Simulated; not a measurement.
# What a change does: single-point calculation on HfS$_{3}$

System: HfS$_{3}$ (8 atoms in the cell).
Method of run 1: DFT PBE+D3(BJ), scalar-relativistic, plane waves, PAW, no spin polarisation.

The structure derives from a Materials Project entry. Text and figures count atoms from 1; the logs count them from 0 in places.

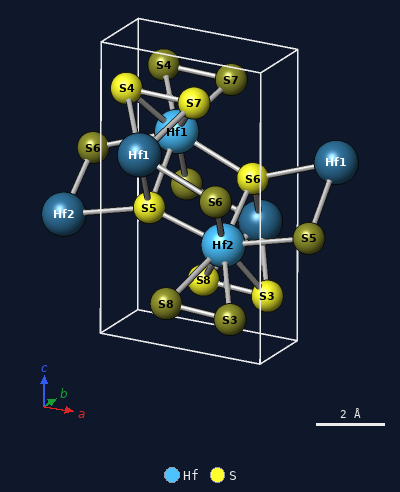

**Figure 1.** The structure as given in the input (ball-and-stick view of the cell of the calculation, seen slightly off an axis; neighbours outside the cell are drawn fainter; atoms are numbered from 1 in the order of the input). Near neighbours in the crystal (not all of them lie inside the picture): Hf has 8 S at 2.41 to 2.77 Å; S has 2 Hf at 2.47 to 2.74 Å and 1 S at 2.02 to 2.13 Å; S has 4 Hf at 2.41 to 2.77 Å.

The input, run 1:
```yaml
crystal:
  lattice:
    - [5.0491972926, -0.011000401, 0.0321030217]
    - [-0.0078448876, 3.5762171205, 0.0110092931]
    - [-1.1291802898, 0.0296450544, 8.7894359469]
  atoms:
    - { symbol: Hf, position: [0.3003502313, 0.7480167919, 0.6641049257] }
    - { symbol: Hf, position: [0.702996072, 0.2797966571, 0.35420913] }
    - { symbol: S, position: [0.8665664574, 0.7654143117, 0.1576676646] }
    - { symbol: S, position: [0.10413277, 0.2404729939, 0.8325619824] }
    - { symbol: S, position: [0.2482429888, 0.2411295778, 0.4383915985] }
    - { symbol: S, position: [0.7815217753, 0.7321797038, 0.555040784] }
    - { symbol: S, position: [0.5251173824, 0.2486807544, 0.8258003847] }
    - { symbol: S, position: [0.4710723229, 0.7443092094, 0.1722235303] }
basis:
  ecutwfc: 420
kpoints:
  mp_grid: { grid: [6, 8, 4] }
hamiltonian:
  xc: pbe
  dispersion: d3bj
scf:
  occupations: { method: gaussian, width: 0.05 }
output:
  forces: true
  stress: true
  eigenvalues: true
```

Command:
```bash
dft run input.yaml --threads 2 --pin off --max-ram 5120MiB --backend cpu --events-out ev --progress --plain --runs-dir out
```

Hardware: 2 threads of Intel Xeon @ 2.90GHz (Ice Lake), 32 GiB of memory available, shared host.

Output, shortened to warnings, some set-up lines, iterations and results (run 1):
```
Basis set: ecut = 420 eV, 3073 PW (Γ), exchange–correlation on 72×48×120 points (8 copies of the dense FFT grid, shifted against one another)
Symmetry: 1 space group operations
k-points: 100 of 192 (time reversal used)
Initial density: superposition of atomic densities (neutral atoms: chi_scale 0, normalization atom), corrected by the library's trained network
[...]
SCF iter   1: F=—  HF=-36866.809071 eV  |F-HF|=—  |Δ(HF+E_count)|=         —  Δρ=4.41e-3  dr2=8.64e-2  ethr=1.77e-3  ⟨swp⟩=6.1  Hψ=20432  notcnv=0  defer=5
SCF iter   2: F=—  HF=-36866.796275 eV  |F-HF|=—  |Δ(HF+E_count)|=   1.28e-2  Δρ=2.38e-3  dr2=1.68e-2  ethr=9.81e-5  ⟨swp⟩=2.1  Hψ=6815  notcnv=0  defer=306
SCF iter   3: F=—  HF=-36866.795612 eV  |F-HF|=—  |Δ(HF+E_count)|=   6.62e-4  Δρ=7.36e-4  dr2=1.46e-3  ethr=1.91e-5  ⟨swp⟩=2.0  Hψ=6576  notcnv=0  defer=206
SCF iter   4: F=—  HF=-36866.795729 eV  |F-HF|=—  |Δ(HF+E_count)|=   1.16e-4  Δρ=3.09e-4  dr2=2.11e-4  ethr=1.66e-6  ⟨swp⟩=2.0  Hψ=9203  notcnv=0  defer=206
SCF iter   5: F=—  HF=-36866.795582 eV  |F-HF|=—  |Δ(HF+E_count)|=   1.47e-4  Δρ=1.35e-4  dr2=2.91e-5  ethr=2.40e-7  ⟨swp⟩=2.0  Hψ=9394  notcnv=0  defer=206
SCF iter   6: F=—  HF=-36866.795638 eV  |F-HF|=—  |Δ(HF+E_count)|=   5.59e-5  Δρ=3.90e-5  dr2=2.74e-6  ethr=3.30e-8  ⟨swp⟩=2.0  Hψ=8532  notcnv=0  defer=206
SCF iter   7: F=—  HF=-36866.795641 eV  |F-HF|=—  |Δ(HF+E_count)|=   2.83e-6  Δρ=9.22e-6  dr2=2.09e-7  ethr=3.11e-9  ⟨swp⟩=2.0  Hψ=8433  notcnv=0  defer=206
SCF iter   8: F=-36866.795641 eV  HF=-36866.795641 eV  |F-HF|=1.82e-9  |Δ(HF+E_count)|=   2.26e-7  Δρ=3.34e-6  dr2=2.69e-8  ethr=1.14e-10  ⟨swp⟩=8.9  Hψ=21135  notcnv=0
SCF 1 converged in 8 iterations: F = -36866.795641 eV  dr2 = 2.69e-8
SCF converged after 8 iterations
Free energy (F): -36866.795641 eV
Harris-Foulkes:  -36866.795641 eV  (|F-HF|=1.82e-9)
Internal energy: -36866.795641 eV  (E = F + TS)
E sigma→0 (E₀):  -36866.795641 eV
Entropy (-TS):   -0.000000 eV (-0.000 meV/atom)
Fermi energy:    10.262899 eV
--- Per-component energies (eV) ---
  E_band       = -328.663166
  E_kinetic    = 1490.839531
  E_local      = -17284.632536  (includes V_loc(G=0)·N_el)
  E_nonlocal   = -2315.860883
  E_hartree    = 8010.066028
  E_xc         = -1185.025174
  E_vxc        = -1060.284626  (∫ρ·V_xc dr)
  E_paw        = -17455.205980  (= ΣΔE_a)
  E_vpaw       = 2821.148326  (= ΣTr[D̂ρ^β])
  E_aug_tail   = 0.000007  (compensation charges beyond the density's cutoff)
  E_ewald      = -8124.129931
  E_disp       = -2.846702  (pairwise vdW)
  E_smearing   = -0.000000  (= −TS)
  E_closure    = 0.000000  (closes the sum)
  Σ components = -36866.795641   (vs F -36866.795641, Δ=0.00e0)
--- Forces (eV/Å), atoms counted from 1 ---
  atom   1  Hf    -0.80365188    -0.08223849    -1.76220702
  atom   2  Hf     1.38871171    -1.27763978    -1.94914124
  atom   3  S      0.99220978     0.22556176     0.55054287
  atom   4  S      0.70749699     0.02355069     0.05427164
  atom   5  S     -0.85322342     0.18861656     1.14768921
  atom   6  S     -0.33730494     0.84435806     0.96618033
  atom   7  S      0.29068819    -0.05430197     1.00463023
  atom   8  S     -1.38493187     0.13209986    -0.01198923
  max |Σ_I F_I| component: 2.32e-5 eV/Å
--- Stress (GPa, compression-positive) ---
        3.275386       0.181068       1.317586
        0.181068       1.455139       0.510102
        1.317586       0.510102       1.118624
  P = ⅓ Tr σ = 1.9497 GPa (19.497 kbar)
```

For run 2 the input was changed thus:
```diff
-    - [5.0491972926, -0.011000401, 0.0321030217]
-    - [-0.0078448876, 3.5762171205, 0.0110092931]
-    - [-1.1291802898, 0.0296450544, 8.7894359469]
+    - [4.797356213, 0.0020424094, 0.0933455277]
+    - [0.0016293047, 3.6431804773, -0.0375187459]
+    - [-0.9639671259, -0.0930078842, 8.5214688407]
-    - { symbol: Hf, position: [0.3003502313, 0.7480167919, 0.6641049257] }
-    - { symbol: Hf, position: [0.702996072, 0.2797966571, 0.35420913] }
-    - { symbol: S, position: [0.8665664574, 0.7654143117, 0.1576676646] }
-    - { symbol: S, position: [0.10413277, 0.2404729939, 0.8325619824] }
-    - { symbol: S, position: [0.2482429888, 0.2411295778, 0.4383915985] }
-    - { symbol: S, position: [0.7815217753, 0.7321797038, 0.555040784] }
-    - { symbol: S, position: [0.5251173824, 0.2486807544, 0.8258003847] }
-    - { symbol: S, position: [0.4710723229, 0.7443092094, 0.1722235303] }
+    - { symbol: Hf, position: [0.2677893231, 0.7599290706, 0.6605182819] }
+    - { symbol: Hf, position: [0.7269601521, 0.2619322108, 0.3458151848] }
+    - { symbol: S, position: [0.8717785283, 0.7282866219, 0.1706363185] }
+    - { symbol: S, position: [0.1242784991, 0.2405604141, 0.8371689578] }
+    - { symbol: S, position: [0.2308464096, 0.2712192092, 0.44466083] }
+    - { symbol: S, position: [0.7665298625, 0.7090389953, 0.549732414] }
+    - { symbol: S, position: [0.5377960403, 0.2814067505, 0.822491649] }
+    - { symbol: S, position: [0.4740211851, 0.7476267277, 0.168976364] }
```

Predict how the results change.

With the same functional and potentials, run 2 lies 86.8 meV per atom higher. The gap on the mesh goes from 0.31 to 1.07 eV. The pressure goes from 1.95 to 12.09 GPa. The largest force goes from 2.713 to 4.730 eV/Å. The volume per atom goes from 19.85 to 18.66 Å³. The number of SCF iterations is the same. The plane waves at Γ go from 3073 to 2897.

Output, shortened to warnings, some set-up lines, iterations and results (run 2):
```
Basis set: ecut = 420 eV, 2897 PW (Γ), exchange–correlation on 72×50×120 points (8 copies of the dense FFT grid, shifted against one another)
Symmetry: 1 space group operations
k-points: 100 of 192 (time reversal used)
Initial density: superposition of atomic densities (neutral atoms: chi_scale 0, normalization atom), corrected by the library's trained network
[...]
SCF iter   1: F=—  HF=-36866.117824 eV  |F-HF|=—  |Δ(HF+E_count)|=         —  Δρ=4.83e-3  dr2=8.97e-2  ethr=1.77e-3  ⟨swp⟩=6.4  Hψ=21648  notcnv=0  defer=19
SCF iter   2: F=—  HF=-36866.100626 eV  |F-HF|=—  |Δ(HF+E_count)|=   1.72e-2  Δρ=2.53e-3  dr2=1.48e-2  ethr=1.02e-4  ⟨swp⟩=2.1  Hψ=6874  notcnv=0  defer=323
SCF iter   3: F=—  HF=-36866.101342 eV  |F-HF|=—  |Δ(HF+E_count)|=   7.16e-4  Δρ=7.91e-4  dr2=1.24e-3  ethr=1.68e-5  ⟨swp⟩=2.1  Hψ=7017  notcnv=0  defer=223
SCF iter   4: F=—  HF=-36866.101652 eV  |F-HF|=—  |Δ(HF+E_count)|=   3.10e-4  Δρ=3.44e-4  dr2=2.02e-4  ethr=1.40e-6  ⟨swp⟩=2.1  Hψ=9353  notcnv=0  defer=223
SCF iter   5: F=—  HF=-36866.101484 eV  |F-HF|=—  |Δ(HF+E_count)|=   1.69e-4  Δρ=1.36e-4  dr2=2.83e-5  ethr=2.30e-7  ⟨swp⟩=2.0  Hψ=9377  notcnv=0  defer=223
SCF iter   6: F=—  HF=-36866.101517 eV  |F-HF|=—  |Δ(HF+E_count)|=   3.34e-5  Δρ=3.57e-5  dr2=2.22e-6  ethr=3.22e-8  ⟨swp⟩=2.0  Hψ=8440  notcnv=0  defer=223
SCF iter   7: F=—  HF=-36866.101519 eV  |F-HF|=—  |Δ(HF+E_count)|=   2.54e-6  Δρ=9.79e-6  dr2=2.40e-7  ethr=2.52e-9  ⟨swp⟩=2.0  Hψ=7422  notcnv=0  defer=223
SCF iter   8: F=-36866.101520 eV  HF=-36866.101520 eV  |F-HF|=3.52e-8  |Δ(HF+E_count)|=   2.43e-7  Δρ=3.69e-6  dr2=2.75e-8  ethr=1.14e-10  ⟨swp⟩=9.4  Hψ=20990  notcnv=0
SCF 1 converged in 8 iterations: F = -36866.101520 eV  dr2 = 2.75e-8
SCF converged after 8 iterations
Free energy (F): -36866.101520 eV
Harris-Foulkes:  -36866.101520 eV  (|F-HF|=3.52e-8)
Internal energy: -36866.101520 eV  (E = F + TS)
E sigma→0 (E₀):  -36866.101520 eV
Fermi energy:    11.348286 eV
--- Per-component energies (eV) ---
  E_band       = -244.656799
  E_kinetic    = 1508.954921
  E_local      = -16892.659705  (includes V_loc(G=0)·N_el)
  E_nonlocal   = -2314.435855
  E_hartree    = 7852.556556
  E_xc         = -1191.369548
  E_vxc        = -1068.725886  (∫ρ·V_xc dr)
  E_paw        = -17457.430197  (= ΣΔE_a)
  E_vpaw       = 2817.103109  (= ΣTr[D̂ρ^β])
  E_aug_tail   = 0.000007  (compensation charges beyond the density's cutoff)
  E_ewald      = -8368.680939
  E_disp       = -3.036760  (pairwise vdW)
  E_smearing   = -0.000000  (= −TS)
  E_closure    = -0.000000  (closes the sum)
  Σ components = -36866.101520   (vs F -36866.101520, Δ=0.00e0)
--- Forces (eV/Å), atoms counted from 1 ---
  atom   1  Hf     1.50112830    -0.31951001    -0.72609917
  atom   2  Hf    -1.29790541    -1.73531983    -1.10848959
  atom   3  S      4.60064260     0.22058469    -1.07840687
  atom   4  S     -2.15539493     0.46730510     1.24322985
  atom   5  S      0.87208662    -0.62419854     0.29092414
  atom   6  S     -1.08089943     1.77503941     1.31735905
  atom   7  S      1.32631000    -0.03752558     0.32739999
  atom   8  S     -3.76594786     0.25363642    -0.26586478
  max |Σ_I F_I| component: 5.26e-5 eV/Å
--- Stress (GPa, compression-positive) ---
       22.139086      -0.602135      -1.797088
       -0.602135       4.233167       3.469937
       -1.797088       3.469937       9.906774
  P = ⅓ Tr σ = 12.0930 GPa (120.930 kbar)
```

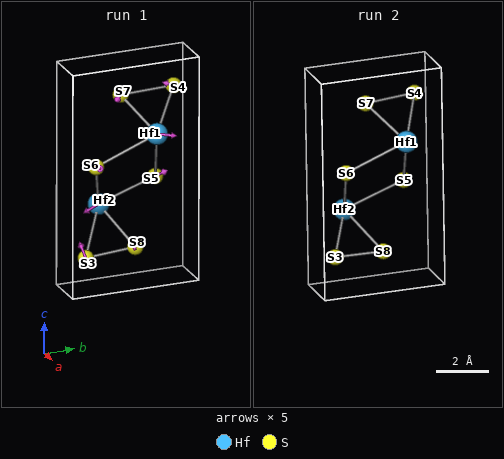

**Figure 2.** The two input geometries at one scale (ball-and-stick view of the cell of the calculation, set on other vectors, seen slightly off an axis). The pink arrows on the first give the shifts of the atoms relative to the cell, with their mean removed, magnified 5 times. The largest move relative to the cell is that of S3, 0.18 Å. Largest moves by element: S 0.18 Å, Hf 0.16 Å. (The mean shift of all atoms is removed.) The drawn cell changes as follows: a 3.576 → 3.643 Å (+1.9 %), b 5.049 → 4.798 Å (−5.0 %), c 8.862 → 8.576 Å (−3.2 %), α 83.0° → 84.7°, β 89.6° → 91.2°, γ 89.8° → 90.0°; the volume changes by −6.0 %. Among the contacts that change: Hf2–S5 2.768 → 2.487 Å, Hf2–S3 2.651 → 2.435 Å, Hf1–S6 2.681 → 2.508 Å, Hf1–S5 2.697 → 2.536 Å.

The two runs side by side:

```tsv
quantity	run 1	run 2
outcome	converged	converged
free energy per atom (eV)	−4608.3495	−4608.2627
gap on the mesh (eV)	0.31	1.07
pressure (GPa)	1.95	12.09
volume per atom (Å³)	19.85	18.66
largest force (eV/Å)	2.713	4.730
SCF iterations	8	8
irreducible k-points	100	100
plane waves at Γ	3073	2897
wall time (shared host)	36 s	28 s
```

For both runs: Spin–orbit coupling is left out, which matters for Hf.
